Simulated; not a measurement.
Here is a crystal structure:

```
Zr N
1.0
     4.77844    0.00000    0.00000
     0.00000    4.77844    0.00000
     0.00000    0.00000    4.77844
Zr N
4 4
Direct
  0.00000 0.00000 0.00000
  0.00000 0.50000 0.50000
  0.50000 0.00000 0.50000
  0.50000 0.50000 0.00000
  0.50000 0.00000 0.00000
  0.50000 0.50000 0.50000
  0.00000 0.00000 0.50000
  0.00000 0.50000 0.00000
```

> What would you see if this were drawn?

Formula: ZrN. The lattice is face-centred cubic and the space group Fm-3m (No. 225). In terms of structure types, this is rock salt (NaCl type). With Z = 4, the cell contains 4 Zr, 4 N. About every Zr there are six N in an octahedral arrangement at 2.39 Å. N is surrounded by six Zr in an octahedral arrangement at 2.39 Å. Some metal-metal contacts may not be counted. The bonds build a three-dimensional framework.

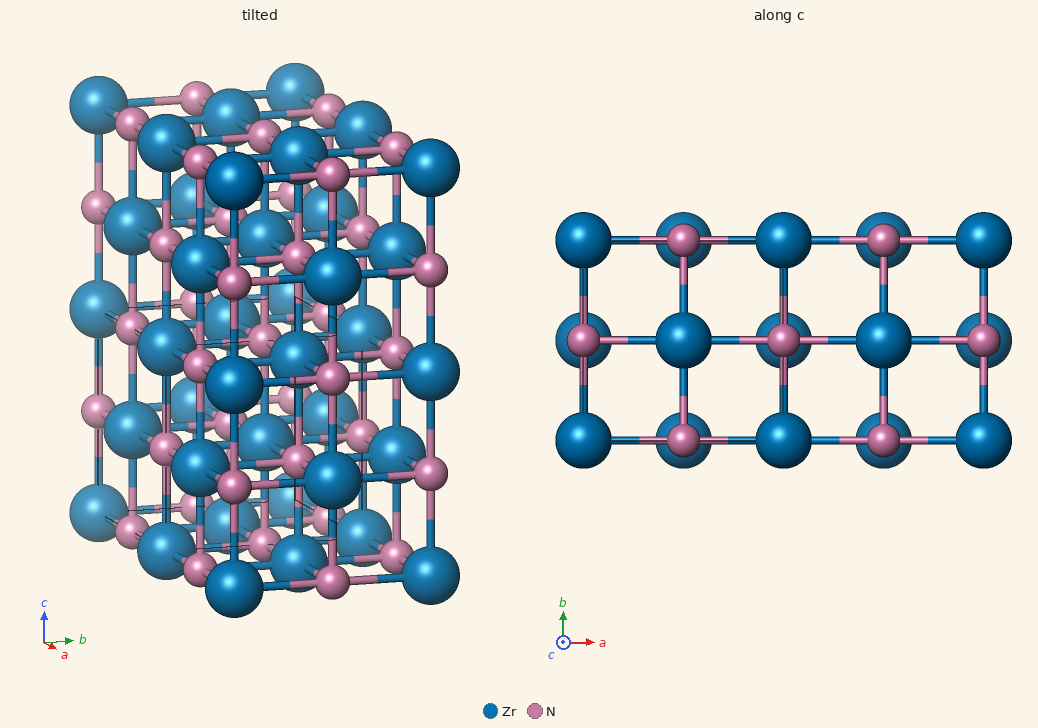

We look at a ball-and-stick model of the crystal slightly off an axis and along the c axis. The drawing covers 2×1×2 cells, and the solid lines enclose one conventional unit cell. Colours: zirconium blue, nitrogen pink.

Starting structure: a structure as deposited in the Crystallography Open Database. The cell was then strained or its atoms displaced on purpose. It went into a calculation with the program.

At this level of theory the cell isn't at rest (stretched, at -23 GPa), so its distances can differ from those at equilibrium, the more so the softer the solid.

The PBE single point behind this (2 atoms in its input) needed 4.8 s on 2 threads of Intel Xeon at 2.7 GHz, with a peak memory of 0.42 GiB. Command: `dft run input.yaml --threads 2 --pin off --max-ram 5120MiB --backend cpu --events-out ev --progress --plain --runs-dir out`. The host was shared, and the program was a development build.
